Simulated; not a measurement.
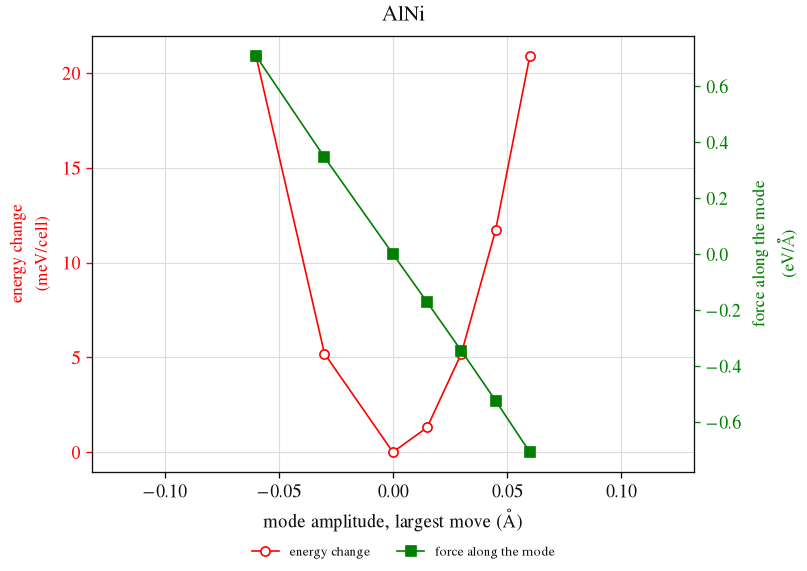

Plotted: energy change and force along the mode against mode amplitude for AlNi, space group Pm-3m (No. 221).

Structure:
```
CELL_PARAMETERS angstrom
-2.89308 0.00000 -2.89308
0.00000 -2.89308 -2.89308
-2.89308 -2.89308 0.00000
ATOMIC_POSITIONS crystal
Al 0.00000 0.00000 0.00000
Al 0.50000 0.50000 0.50000
Ni 0.25000 0.25000 0.25000
Ni 0.75000 0.75000 0.75000
```

Displacement pattern for amplitude 1 (x, y, z for each atom, in the order of the cell):
```tsv
atom	x	y	z
Al1	0.00	0.00	0.00
Al2	0.00	0.00	0.00
Ni3	0.00	0.00	-1.00
Ni4	0.00	0.00	1.00
```

How it was computed, with an electronic-structure code: a normal mode of the cell frozen into a crystal at growing amplitude, by plane-wave density functional theory with PAW datasets, free energies less that of the undisturbed cell; scalar-relativistic. Level: PBE, no spin polarisation.

- wave cutoff: 420 eV
- k mesh: 18×18×18
- occupations: Gaussian
- smearing width: 0.15 eV
- k shift: (0, 0, 0) (mesh steps)
- start: relaxed

The points at mode amplitude −0.09, −0.03, 0.06 and 0.12 follow from computed ones by symmetry.

The points at mode amplitude −0.120 Å, −0.090 Å, 0.075 Å, 0.090 Å, 0.105 Å and 0.120 Å are left out of the plot. What values does the calculation give there?

```json
{"mode amplitude, largest move (Å)": "-0.120", "energy change (meV/cell)": "87.7", "force along the mode (eV/Å)": "1.55"}
{"mode amplitude, largest move (Å)": "-0.090", "energy change (meV/cell)": "48.0", "force along the mode (eV/Å)": "1.10"}
{"mode amplitude, largest move (Å)": "0.075", "energy change (meV/cell)": "33.0", "force along the mode (eV/Å)": "-0.90"}
{"mode amplitude, largest move (Å)": "0.090", "energy change (meV/cell)": "48.0", "force along the mode (eV/Å)": "-1.10"}
{"mode amplitude, largest move (Å)": "0.105", "energy change (meV/cell)": "66.2", "force along the mode (eV/Å)": "-1.32"}
{"mode amplitude, largest move (Å)": "0.120", "energy change (meV/cell)": "87.7", "force along the mode (eV/Å)": "-1.55"}
```

Limits of the calculation: no spin polarisation, a magnetic state may lie lower.

Run times: 9 of the runs behind this (PBE single point; inputs of 4 atoms) took 5.6 to 10 s of wall time each (median 9.7 s), on 2 threads of Arm Neoverse V2. Launch command: `dft run input.yaml --threads 2 --pin off --max-ram 5120MiB --backend cpu --events-out ev --progress --plain --runs-dir out`. The hosts were shared, so the times are rough. The program was a development build.
